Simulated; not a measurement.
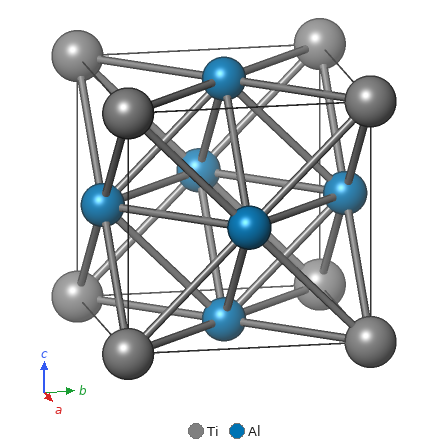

System: TiAl₃, space group Pm-3m (No. 221). The picture shows the cell.

The given structure:
```
CELL_PARAMETERS angstrom
3.94834 0.00000 0.00000
0.00000 3.94834 0.00000
0.00000 0.00000 3.94834
ATOMIC_POSITIONS crystal
Ti 0.00000 0.00000 0.00000
Al 0.50000 0.50000 0.00000
Al 0.50000 0.00000 0.50000
Al 0.00000 0.50000 0.50000
```

Method: all atoms of one element of a crystal moved along a line, all else fixed, by plane-wave density functional theory with PAW datasets, free energies less that of the undisturbed cell, pressure positive in compression; scalar-relativistic. Level: PBEsol, no spin polarisation.

wave cutoff 420 eV; k mesh 12×12×12; occupations Gaussian; smearing width 0.15 eV; k shift (0, 0, 0) (mesh steps); start relaxed; moved element Al; direction (−1, 0, 0) (Cartesian unit vector).

The points at displacement −0.375, −0.125, 0.25 and 0.5 follow from computed ones by symmetry.

What does the calculation give for the energy change, force along the direction (sum over moved atoms) and pressure against displacement? The displacement takes the values −0.5000, −0.3750, −0.2500, −0.1250, 0.0000, 0.0625, 0.1250, 0.1875, 0.2500, 0.3125, 0.3750, 0.4375, 0.5000 Å.

The energy rises on both sides of the starting structure, which is therefore a minimum along this path. The energy change is 1.18 eV/cell at displacement −0.5000 Å and 1.18 eV/cell at 0.5000 Å; the lowest computed point is at displacement 0.0000 Å (0.00 eV/cell). The force along the direction (sum over moved atoms) falls from 4.88 eV/Å at displacement −0.5000 Å to −4.88 eV/Å at 0.5000 Å, and changes sign near 0.00 Å. The pressure goes from 7.963 GPa at displacement −0.5000 Å to 7.963 GPa at 0.5000 Å, not monotonically, with a low of 0.037 GPa at 0.0000 Å.

```tsv
displacement (Å)	energy change (eV/cell)	force along the direction (sum over moved atoms) (eV/Å)	pressure (GPa)
-0.5000	1.18	4.88	7.963
-0.3750	0.66	3.56	4.599
-0.2500	0.29	2.33	2.097
-0.1250	0.07	1.16	0.557
0.0000	0.00	0.00	0.037
0.0625	0.02	-0.58	0.168
0.1250	0.07	-1.16	0.557
0.1875	0.16	-1.74	1.202
0.2500	0.29	-2.33	2.097
0.3125	0.45	-2.94	3.234
0.3750	0.66	-3.56	4.599
0.4375	0.90	-4.21	6.180
0.5000	1.18	-4.88	7.963
```

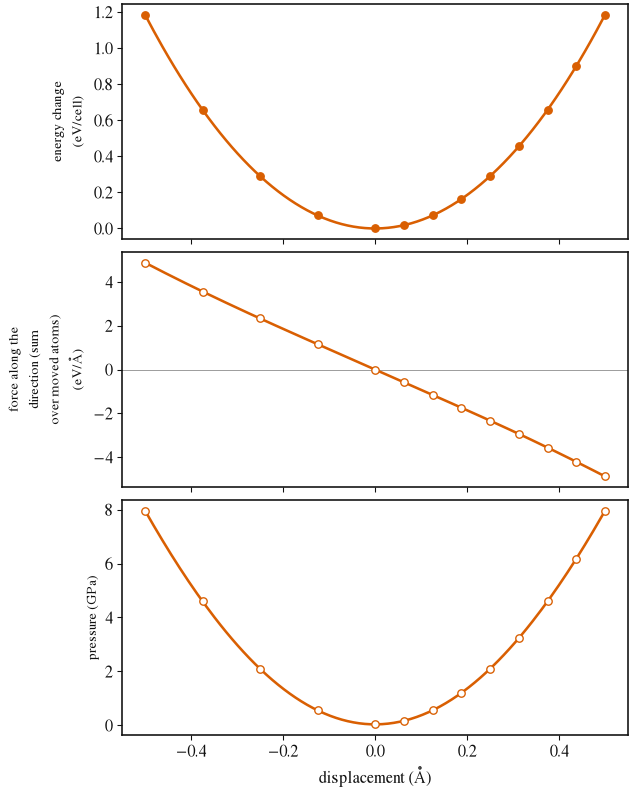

Run times: 9 of the runs behind this (PBEsol single point; inputs of 4 atoms) needed 2.2 to 10 s of wall time each (median 7.7 s), on one thread of Intel Xeon 6975P-C (Granite Rapids). Launch command: `dft run input.yaml --threads 1 --pin off --max-ram 2560MiB --backend cpu --events-out ev --progress --plain --runs-dir out`. The hosts were shared with other jobs. The program was a development build.
